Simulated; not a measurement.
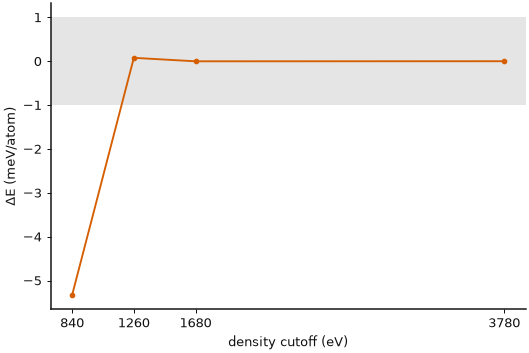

One cell, run at 4 values of the density cutoff.
System: HgO2 (C2/m, 3 atoms in the cell).
Method: DFT PBE, scalar-relativistic, plane waves, PAW; cutoff 420 eV, 10×10×10 k-mesh, Gaussian smearing of 0.02 eV.
ΔE is the free energy less its value at the largest setting, 3780 eV.
Dashed lines or grey bands mark the tolerance: 1 meV/atom.
The atoms sit off their equilibrium sites.

Question: From which setting is the free energy converged to 1 meV/atom?

Answer: The free energy is within 1 meV/atom of the largest setting's value from 1260 eV on. It is off by −5.3 meV/atom at 840 eV.

Time and hardware: 4 timed runs behind this (PBE single point; inputs of 3 atoms) took 4 to 6.6 s of wall time each, on 2 threads (processor not recorded). The program was a development build.
